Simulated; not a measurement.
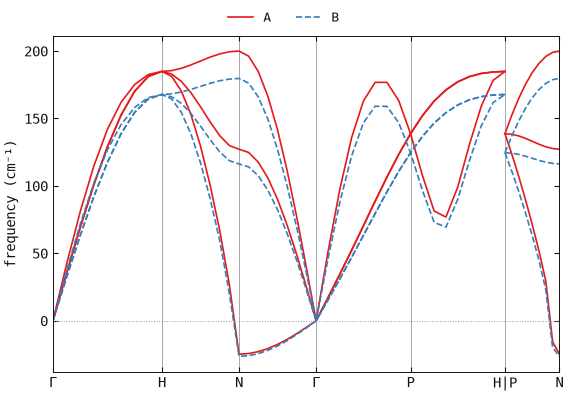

The figure compares two calculations of the phonon dispersion along Γ–H–N–Γ–P–H|P–N. The first is for Ag, space group Im-3m (No. 229).

Cell as given: a = 2.774 Å, b = 2.774 Å, c = 2.774 Å, α = 109.47°, β = 109.47°, γ = 109.47°; 1 atom.

Computed with an electronic-structure code: harmonic phonon frequencies at points of high symmetry, interpolated from the force constants of a q mesh with the long-range term in polar insulators, imaginary frequencies are negative; plane waves with PAW datasets, Γ-centred k mesh. Level: LDA, no spin polarisation.

```csv
setting,value
wave cutoff,420 eV
k mesh,20×20×20
occupations,Fermi–Dirac
smearing width,0.15 eV
volume relative to the relaxed cell,1.02
phonon method,linear response
q mesh,2×2×2
```

In the second, the cell is compressed by 3.9 % in volume, to 15.79 Å³/atom.

> Which of A and B is the second calculation, and what did the change do?

A. The highest frequency on the path rises from 179.7 to 200.0 cm⁻¹ (+11 %), the lowest frequency at P rises from 124.6 to 138.7 cm⁻¹ (+11 %) and the lowest frequency on the path goes from 26.4i to 24.8i cm⁻¹. The shift of the highest frequency on the path amounts to a Grüneisen parameter of 2.68. Both cells are dynamically unstable.

For both, limits of the calculation: levels loosely converged; metal sensitive to the k mesh; vibrations at or below zero.

Of two timed runs behind this (LDA phonon), the shorter took 93 s of wall time and the longer 1.7 min, on one thread of Intel Xeon Platinum 8259CL (Skylake/Cascade Lake). Launch command: `dft run input.yaml --threads 1 --pin off --max-ram 3072MiB --backend cpu --events-out ev --progress --plain --runs-dir out`. The hosts were shared, and the program was a development build.
